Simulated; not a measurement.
Te$_{2}$W

```xyz
3
Lattice="3.6675 0.0000 0.0000 -1.8337 3.1761 0.0000 0.0000 0.0000 16.3526" Properties=species:S:1:pos:R:3 pbc="T T T"
Te    0.0000    2.1174   14.4387
Te    0.0000    2.1174    1.9139
W     0.0000    0.0000    0.0000
```

Space group P-6m2; a structure from a database of computed crystals, not necessarily the ambient phase; changed on purpose from its base cell (shift of Te1 along [0 0 1], its symmetry partners moved alike: -0.219 A in the relaxed cell; c/a of the conventional cell at fixed volume 4.4588); not relaxed (largest force 1.6 eV/Å); computed pressure about −4 GPa in this cell; PAW files of the earlier set (soft_1).

These are results of DFT PBE, scalar-relativistic, plane waves, PAW, not measurements.

The density is the valence pseudo-density of a PAW calculation; it isn't the true density close to the nuclei.

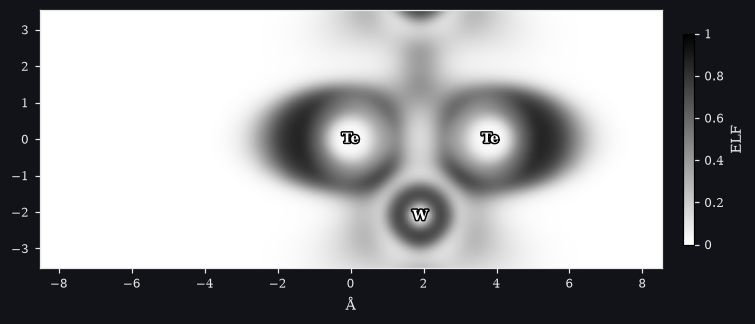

Figure 1. ELF on the (110) plane of the conventional cell.

**Read the bonding off the picture.**

- Atoms in the plane: Te and W.
- Te–W (2.85 Å): the ELF peaks at about 0.70 between the atoms.
- The features right at W lie inside the PAW spheres, where the map follows smoothed inner orbitals and isn't to be read closely.

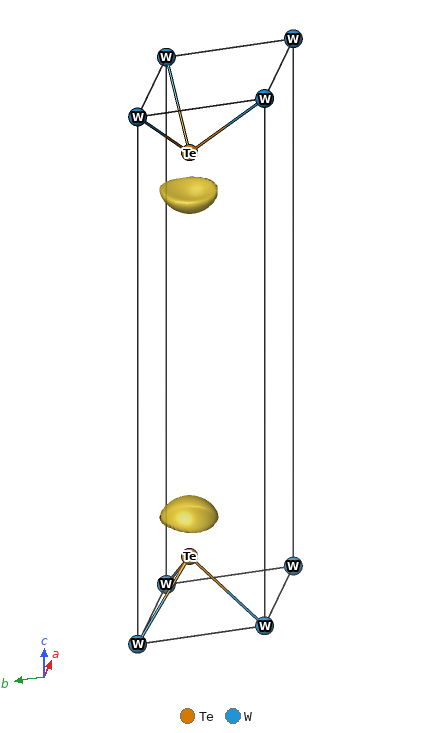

Figure 2. Isosurface of the electron localisation function at 0.8 (yellow), seen at an oblique angle. Only the valence region is drawn (cores and ρ < 0.01 e/Å³ removed). Sticks mark near contacts.

**Describe the localisation domains.**

The surface consists of two lobes on Te, pointing away from the bonds (lone pairs), counted in one cell of 3 atoms. Regions shared between cells count once.

**Does the calculation give a band gap?**

It is gapped, with a Kohn–Sham gap of 0.97 eV on the k-point mesh, an upper bound to the gap of this method.

The PBE single point behind this (3 atoms in its input) needed 27 s (wall time) on one thread of Arm Neoverse N1, with a peak memory of 0.4 GiB. Launch command: `dft run input.yaml --threads 1 --pin off --max-ram 2048MiB --backend cpu --events-out ev --progress --plain --runs-dir out`. The host was shared, so the time is rough. The program was a development build.
